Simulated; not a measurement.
# Two runs on HfO2

System: HfO2 (Fm-3m, 3 atoms in the cell).
Method of the first run: Kohn-Sham DFT of a periodic cell, PBE0, built-in PAW, no spin polarisation.

The structure derives from an entry of the Crystallography Open Database. Text and figures count atoms from 1; the logs count them from 0 in places.

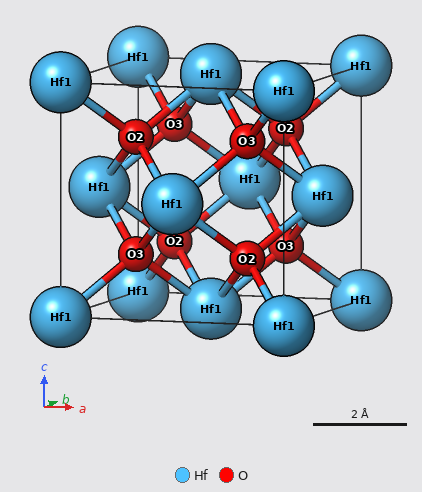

**Figure 1.** The structure as given in the input (ball-and-stick view of the cell 4 times as large as that of the calculation, set on its symmetry axes, seen slightly off an axis; atoms are numbered from 1 in the order of the input). Near neighbours in the crystal (not all of them lie inside the picture): Hf has 8 O at 2.21 Å; O has 4 Hf at 2.21 Å.

**Input file, the first run**
```yaml
crystal:
  lattice:
    - [0.0, 2.5575, 2.5575]
    - [2.5575, 0.0, 2.5575]
    - [2.5575, 2.5575, 0.0]
  atoms:
    - { symbol: Hf, position: [0.0, 0.0, 0.0] }
    - { symbol: O, position: [0.75, 0.75, 0.75] }
    - { symbol: O, position: [0.25, 0.25, 0.25] }
hamiltonian:
  xc: pbe0
  pseudopotentials: { kind: paw }
kpoints:
  mp_grid: { grid: [6, 6, 6] }
scf:
  occupations: { method: fermi_dirac, width: 0.05 }
output:
  forces: true
  stress: true
  eigenvalues: true
  write_density: true
  write_potential: true
  elf: true
  volumetric_format: npy
relax:
  f_tol: 0.01
  max_steps: 40
  cell: { stress_tol: 0.05 }
```

Hardware: 1 × NVIDIA H100 80GB HBM3, 2 threads of AMD EPYC (Zen 3), 1656 GiB of memory available, shared host.

**Output, shortened to warnings, some set-up lines, iterations and results (the first run)**
```
Basis set: ecut = 420 eV, 645 PW (Γ), exchange–correlation on 50×50×50 points (8 copies of the dense FFT grid, shifted against one another)
Symmetry: 48 space group operations
k-points: 16 of 216
Initial density: superposition of atomic densities (neutral atoms: chi_scale 0, normalization atom), corrected by the library's trained network
[...]
SCF iter   1: F=—  HF=-16861.409409 eV  |F-HF|=—  |Δ(HF+E_count)|=         —  Δρ=2.06e-3  dr2=7.99e-4  ethr=1.77e-3  ⟨swp⟩=2.0  Hψ=2136  notcnv=0
SCF iter   2: F=-16861.410016 eV  HF=-16861.409929 eV  |F-HF|=8.71e-5  |Δ(HF+E_count)|=   5.20e-4  Δρ=1.18e-3  dr2=2.43e-4  ethr=2.10e-6  ⟨swp⟩=4.0  Hψ=996  notcnv=0
SCF 1 stopped early in 2 iterations: F = -16861.410016 eV  dr2 = 2.43e-4
SCF iter   1: F=—  HF=-16859.508215 eV  |F-HF|=—  |Δ(HF+E_count)|=         —  Δρ=1.08e-2  dr2=4.55e-2  ethr=6.39e-6  ⟨swp⟩=6.4  Hψ=1643  notcnv=0
SCF iter   2: F=—  HF=-16859.457299 eV  |F-HF|=—  |Δ(HF+E_count)|=   5.09e-2  Δρ=7.36e-3  dr2=1.18e-2  ethr=6.39e-6  ⟨swp⟩=5.1  Hψ=1388  notcnv=0
[... 116 lines ...]
SCF 23 stopped early in 6 iterations: F = -16859.507656 eV  dr2 = 1.27e-10
SCF iter   1: F=—  HF=-16859.507656 eV  |F-HF|=—  |Δ(HF+E_count)|=         —  Δρ=1.66e-6  dr2=6.15e-10  ethr=2.23e-10  ⟨swp⟩=11.7  Hψ=1214  notcnv=0
SCF iter   2: F=-16859.507656 eV  HF=-16859.507656 eV  |F-HF|=7.28e-12  |Δ(HF+E_count)|=  1.49e-10  Δρ=1.93e-7  dr2=8.63e-12  ethr=1.45e-12  ⟨swp⟩=3.8  Hψ=822  notcnv=0
SCF 24 converged in 2 iterations: F = -16859.507656 eV  dr2 = 8.63e-12
relax step   7: F+E_penalty+E_count = -16859.50765588 eV  Δ(F+E_penalty+E_count) = +4.685e-4 eV  max|allowed force component| = 1.831e-18 eV/Å  Δτ_max = 0.0000 Å  P = -0.008 …
basis re-selected at this cell: Δ(F+E_penalty+E_count) = +4.685e-4 eV, ΔP = -0.007 GPa vs the last step (what re-selecting the basis moved, of the pressure what is left beyond the Pulay correction that the steps carried, after the strain that the cell walked since its last selection, with what the …
hybrid SCF converged: 2 outer / 8 inner (+0 warm-up), last move |dexx| = 9.45e-11 eV, tail = 2.31e-11 eV
Stability not checked: this state was not tested for a lower state beside it, because the functional holds exact exchange (a hybrid, or Hartree-Fock), whose exchange loop this test does not read (fock_operator; see scf.lower_state_search)
Free energy (F): -16859.507656 eV
Frozen-core exchange: fock
Harris-Foulkes:  -16859.507656 eV  (|F-HF|=7.28e-12)
Internal energy: -16859.507656 eV  (E = F + TS)
E sigma→0 (E₀):  -16859.507656 eV
Fermi energy:    17.879272 eV
--- Per-component energies (eV) ---
  E_band       = -54.741155
  E_kinetic    = 770.543080
  E_local      = -5702.059839  (includes V_loc(G=0)·N_el)
  E_nonlocal   = -1163.846757
  E_hartree    = 2616.472986
  E_xc         = -343.754959
  E_vxc        = -349.901156  (∫ρ·V_xc dr)
  E_exx        = -170.574099  (= α·E_x^exact, valence–valence)
  E_paw        = -7160.451323  (= ΣΔE_a)
  E_vpaw       = 1498.720717  (= ΣTr[D̂ρ^β])
  E_aug_tail   = 0.004973  (compensation charges beyond the density's cutoff)
  E_ewald      = -5706.903285
  E_core_change = 1.061568  (= ΣΔE_core)
  E_smearing   = -0.000000  (= −TS)
  E_closure    = -0.000000  (closes the sum)
  Σ components = -16859.507656   (vs F -16859.507656, Δ=0.00e0)
--- Forces (eV/Å), atoms counted from 1 ---
  atom   1  Hf     0.00000000    -0.00000000    -0.00000000
  atom   2  O      0.00000000    -0.00000000    -0.00000000
  atom   3  O     -0.00000000     0.00000000     0.00000000
  max |Σ_I F_I| component: 7.23e-19 eV/Å
--- Stress (GPa, compression-positive) ---
       -0.007567      -0.000000      -0.000000
       -0.000000      -0.007567       0.000000
       -0.000000       0.000000      -0.007567
  P = ⅓ Tr σ = -0.0076 GPa (-0.076 kbar)
--- Relaxed structure (5 steps of the walk, 5 accepted, 2 SCFs on fresh bases) ---
  F+E_penalty+E_count = -16859.50765588 eV   max|allowed force component| = 1.831e-18 eV/Å   (the final SCF, on the basis selected at the relaxed cell)
[...]
```

The input of the second run differs as follows (lines with − go, lines with + come):
```diff
-  xc: pbe0
+  xc: hse06
-  write_density: true
-  write_potential: true
-  elf: true
-  volumetric_format: npy
```

How does the second run compare with the first run?

The total energies belong to different methods, so their difference says nothing on which is more stable or more accurate. The gap on the mesh goes from 6.16 to 5.41 eV. The functional changes from PBE0 to HSE06.

**Output, shortened to warnings, some set-up lines, iterations and results (the second run)**
```
Basis set: ecut = 420 eV, 645 PW (Γ), exchange–correlation on 50×50×50 points (8 copies of the dense FFT grid, shifted against one another)
Symmetry: 48 space group operations
k-points: 16 of 216
Initial density: superposition of atomic densities (neutral atoms: chi_scale 0, normalization atom), corrected by the library's trained network
[...]
SCF iter   1: F=—  HF=-16861.410260 eV  |F-HF|=—  |Δ(HF+E_count)|=         —  Δρ=2.08e-3  dr2=7.93e-4  ethr=1.77e-3  ⟨swp⟩=2.0  Hψ=2136  notcnv=0
SCF iter   2: F=-16861.410860 eV  HF=-16861.410769 eV  |F-HF|=9.06e-5  |Δ(HF+E_count)|=   5.09e-4  Δρ=1.18e-3  dr2=2.39e-4  ethr=2.09e-6  ⟨swp⟩=4.0  Hψ=996  notcnv=0
SCF 1 stopped early in 2 iterations: F = -16861.410860 eV  dr2 = 2.39e-4
SCF iter   1: F=—  HF=-16861.634885 eV  |F-HF|=—  |Δ(HF+E_count)|=         —  Δρ=1.09e-2  dr2=4.43e-2  ethr=6.28e-6  ⟨swp⟩=6.4  Hψ=1638  notcnv=0
SCF iter   2: F=—  HF=-16861.582596 eV  |F-HF|=—  |Δ(HF+E_count)|=   5.23e-2  Δρ=7.49e-3  dr2=1.19e-2  ethr=6.28e-6  ⟨swp⟩=5.1  Hψ=1391  notcnv=0
[... 111 lines ...]
SCF 22 stopped early in 6 iterations: F = -16861.628648 eV  dr2 = 8.16e-11
SCF iter   1: F=—  HF=-16861.628648 eV  |F-HF|=—  |Δ(HF+E_count)|=         —  Δρ=1.26e-6  dr2=3.26e-10  ethr=3.27e-11  ⟨swp⟩=12.5  Hψ=1260  notcnv=0
SCF iter   2: F=-16861.628648 eV  HF=-16861.628648 eV  |F-HF|=3.64e-12  |Δ(HF+E_count)|=  9.09e-11  Δρ=1.47e-7  dr2=3.74e-12  ethr=1.00e-12  ⟨swp⟩=3.3  Hψ=803  notcnv=0
SCF 23 converged in 2 iterations: F = -16861.628648 eV  dr2 = 3.74e-12
relax step   7: F+E_penalty+E_count = -16861.62864784 eV  Δ(F+E_penalty+E_count) = +3.741e-4 eV  max|allowed force component| = 1.581e-17 eV/Å  Δτ_max = 0.0000 Å  P = -0.007 …
basis re-selected at this cell: Δ(F+E_penalty+E_count) = +3.741e-4 eV, ΔP = -0.006 GPa vs the last step (what re-selecting the basis moved, of the pressure what is left beyond the Pulay correction that the steps carried, after the strain that the cell walked since its last selection, with what the …
hybrid SCF converged: 2 outer / 8 inner (+0 warm-up), last move |dexx| = 1.71e-11 eV, tail = 9.11e-12 eV
Stability not checked: this state was not tested for a lower state beside it, because the functional holds exact exchange (a hybrid, or Hartree-Fock), whose exchange loop this test does not read (fock_operator; see scf.lower_state_search)
Free energy (F): -16861.628648 eV
Frozen-core exchange: fock
Harris-Foulkes:  -16861.628648 eV  (|F-HF|=3.64e-12)
Internal energy: -16861.628648 eV  (E = F + TS)
E sigma→0 (E₀):  -16861.628648 eV
Fermi energy:    17.890821 eV
--- Per-component energies (eV) ---
  E_band       = -38.960138
  E_kinetic    = 770.755434
  E_local      = -5700.837925  (includes V_loc(G=0)·N_el)
  E_nonlocal   = -1164.613143
  E_hartree    = 2616.781084
  E_xc         = -354.890533
  E_vxc        = -359.670372  (∫ρ·V_xc dr)
  E_exx        = -154.708428  (= α·E_x^exact, valence–valence)
  E_paw        = -7167.444063  (= ΣΔE_a)
  E_vpaw       = 1491.255553  (= ΣTr[D̂ρ^β])
  E_aug_tail   = 0.004964  (compensation charges beyond the density's cutoff)
  E_ewald      = -5707.774740
  E_core_change = 1.098702  (= ΣΔE_core)
  E_smearing   = -0.000000  (= −TS)
  E_closure    = -0.000001  (closes the sum)
  Σ components = -16861.628648   (vs F -16861.628648, Δ=3.64e-12)
--- Forces (eV/Å), atoms counted from 1 ---
  atom   1  Hf    -0.00000000    -0.00000000    -0.00000000
  atom   2  O     -0.00000000    -0.00000000    -0.00000000
  atom   3  O      0.00000000     0.00000000     0.00000000
  max |Σ_I F_I| component: 1.16e-18 eV/Å
--- Stress (GPa, compression-positive) ---
       -0.006629      -0.000000      -0.000000
       -0.000000      -0.006629      -0.000000
       -0.000000      -0.000000      -0.006629
  P = ⅓ Tr σ = -0.0066 GPa (-0.066 kbar)
--- Relaxed structure (5 steps of the walk, 5 accepted, 2 SCFs on fresh bases) ---
  F+E_penalty+E_count = -16861.62864784 eV   max|allowed force component| = 1.581e-17 eV/Å   (the final SCF, on the basis selected at the relaxed cell)
[...]
```

**The two runs side by side**

```csv
quantity,the first run,the second run
outcome,converged,converged
free energy per atom (eV),−5619.8359,−5620.5429
gap on the mesh (eV),6.16,5.41
pressure (GPa),−0.01,−0.01
largest force (eV/Å),0.000,0.000
irreducible k-points,16,16
wall time (shared host),2.9 min,2.7 min
```

For both runs: Spin–orbit coupling is left out, which matters for Hf.
